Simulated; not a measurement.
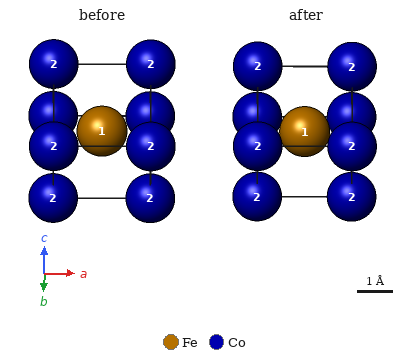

The structure of solid FeCo (set up in Pm-3m) before (left) and after (right) a relaxation, at one scale.

A spheres-only model of the cell of the calculation, seen from a free direction.

The calculation used an electronic-structure code, DFT LDA, scalar-relativistic, plane waves, PAW; settings changed.

Input file:
```yaml
crystal:
  lattice:
    - [2.8448778431, 0.0, 0.0]
    - [0.0, 2.8448778431, 0.0]
    - [0.0, 0.0, 2.8448778431]
  atoms:
    - { symbol: Fe, position: [0.5, 0.5, 0.5], spin: 3.09 }
    - { symbol: Co, position: [0.0, 0.0, 0.0], spin: 2.02 }
basis:
  ecutwfc: 420
kpoints:
  mp_grid: { grid: [14, 14, 14] }
hamiltonian:
  xc: lda
scf:
  occupations: { method: fermi_dirac, width: 0.01 }
output:
  forces: true
  eigenvalues: true
  stress: true
magnetization:
  spin_polarized: true
relax:
  adjacent_minimum: "off"
  f_tol: 0.005
  max_steps: 50
  cell: { stress_tol: 0.05 }
```

Launched with:
```bash
dft run input.yaml --threads 1 --pin off --max-ram 2560MiB --backend cpu --events-out ev --progress --plain --runs-dir out
```

> Summarise the run.

Over 4 accepted moves (6 points after the start) the energy falls by 54.2 meV per atom. All forces vanish by symmetry, so only the cell relaxes. Pressure: −16.77 GPa at the start and −0.01 GPa at the end. The SCF was repeated twice at an unchanged geometry on a basis and grid sized afresh for the cell, which shifted the energy by 0.8 meV per atom at most. No atom moves by more than 0.005 Å relative to the cell. The volume changes by −8.3 %, with a = b = c 2.845 → 2.764 Å (−2.8 %). Near-neighbour distances that change, for instance: Fe1–Co2 2.464 → 2.394 Å. The space group stays Pm-3m (No. 221). The run took 41 s on 1 thread of Intel(R) Xeon(R) 6975P-C (Granite Rapids) (shared host), peak memory 0.46 GiB.
